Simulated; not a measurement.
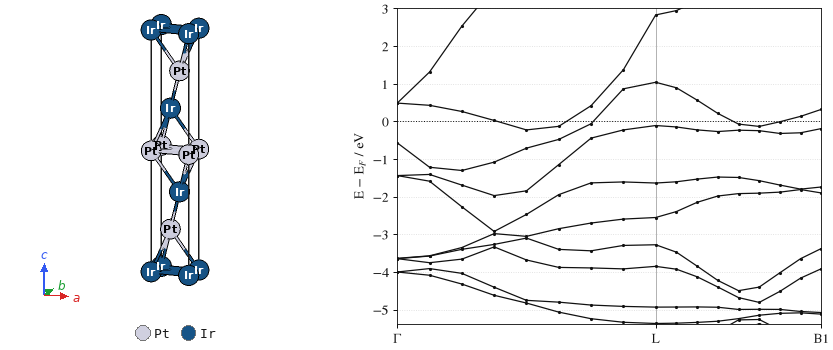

Band structure, beside the structure. Energies are counted from the Fermi level.

System: IrPt, space group R-3m (No. 166), 2 atoms in the primitive cell.

Space group R-3m:H (No. 166). a = 2.785 Å, b = 2.785 Å, c = 13.499 Å, α = 90.00°, β = 90.00°, γ = 120.00°
| atom | site | symmetry | x | y | z |
| --- | --- | --- | --- | --- | --- |
| Pt | 3b | -3m | 0.6667 | 0.3333 | 0.8333 |
| Ir | 3a | -3m | 0.0000 | 0.0000 | 0.0000 |

Level of theory: PBEsol, all-electron LAPW, no spin polarisation, no spin-orbit coupling, 11×11×11 k mesh, Fermi-Dirac smearing of 0.05 eV.

**Is there a gap at the Fermi level?**

A metal: 2 bands cross the Fermi level along this path.

**Which levels at B1 lie nearest to the Fermi level?**

At B1 the nearest levels lie 0.19 eV below and 0.32 eV above the Fermi level.

**On which lines of the path do bands cross the Fermi level?**

Bands cross the Fermi level on every line of the path.

Spin-orbit coupling is left out, which matters for Pt and Ir. The cell is at −12 GPa in this functional. The cell comes from a database of computed structures, and whether it is the stable form of this composition wasn't checked. Bands are joined in order of energy, so crossings between the computed points show as kinks or gaps. In reduced coordinates of the cell that was run, L is (0.5, 0, 0) and B1 is (0.5, 0.188, −0.188).

Run time: the PBEsol band structure behind this (2 atoms in its input) took 3.8 min of wall time on one thread of Intel Xeon at 2.5 GHz (Skylake/Cascade Lake), with a peak memory of 0.77 GiB. Launch command: `dft run input.yaml --threads 1 --pin off --max-ram 3072MiB --backend cpu --events-out ev --progress --plain --runs-dir out`. The host was shared, so the time is rough. The program was a development build.
